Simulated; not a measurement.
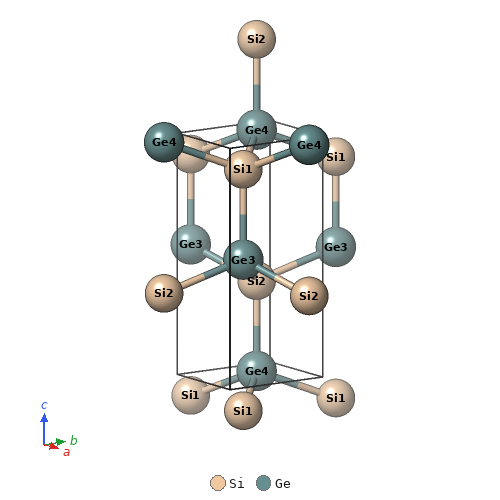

The system is SiGe (P6_3mc, No. 186; 4 atoms in the cell); the picture shows the reference structure. 
- The energy is mapped over volume and the cell's shape.
- Coordinates scanned: (1) volume per atom; (2) c/a of the conventional cell.
- Nothing is relaxed (fractional coordinates fixed).
- The grid has 5 × 5 points.
- Points are written as (first, second).
- Energies are in meV/atom, from the lowest grid point.
- The band gap closes in part of the range.
- Method: DFT LDA, scalar-relativistic, plane waves, PAW. Settings: cutoff 420 eV, k-mesh 12×12×6 in the order of the run's cell vectors, gaussian smearing 0.03 eV, no spin polarisation.

Its coordinates:

```yaml
crystal:
  lattice:
    - [3.86949, 0.00000, 0.00000]
    - [-1.93475, 3.35108, 0.00000]
    - [0.00000, 0.00000, 6.39475]
  atoms:
    - { symbol: Si, position: [0.66667, 0.33333, 0.87450] }
    - { symbol: Si, position: [0.33333, 0.66667, 0.37450] }
    - { symbol: Ge, position: [0.66667, 0.33333, 0.50050] }
    - { symbol: Ge, position: [0.33333, 0.66667, 0.00050] }
```

Range: volume per atom from 19.07 to 22.39 Å³; c/a of the conventional cell from 1.378 to 1.982.

What landscape does the calculation give?

The lowest grid point is at (20.73 Å³, 1.653). It is the only kind of minimum in the scanned range. The highest grid point, (19.07 Å³, 1.378), lies 459 meV/atom above the lowest.

```
c/a of the conventional cell ↓, volume per atom →  19.07  19.90  20.73  21.56  22.39
                                            1.982    336    282    251    240    244
                                            1.810    123     86     70     73     91
                                            1.653     41     10      0      8     30
                                            1.509    139    100     83     84    101
                                            1.378    459    395    355    336    333
```

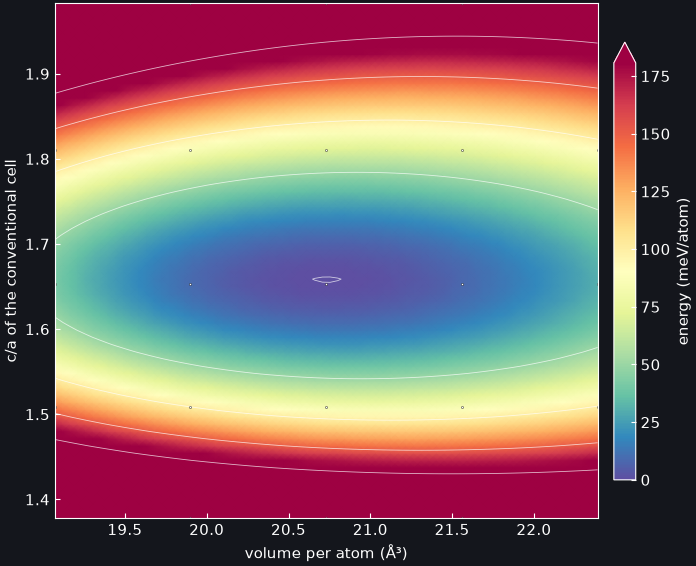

Drawn: a smooth colour map with a few white contour lines, dots at the grid points, one colour for all values above the top of the scale. Between grid points the surface is interpolated.

Each point was launched as `dft run input.yaml --threads 1 --pin off --max-ram 2048MiB --backend cpu --events-out ev --progress --plain --runs-dir out`. Time for the 25 points that were run: 11 min on 1 thread of Arm Neoverse N1, on a shared host.

PAW datasets: the set soft_1.
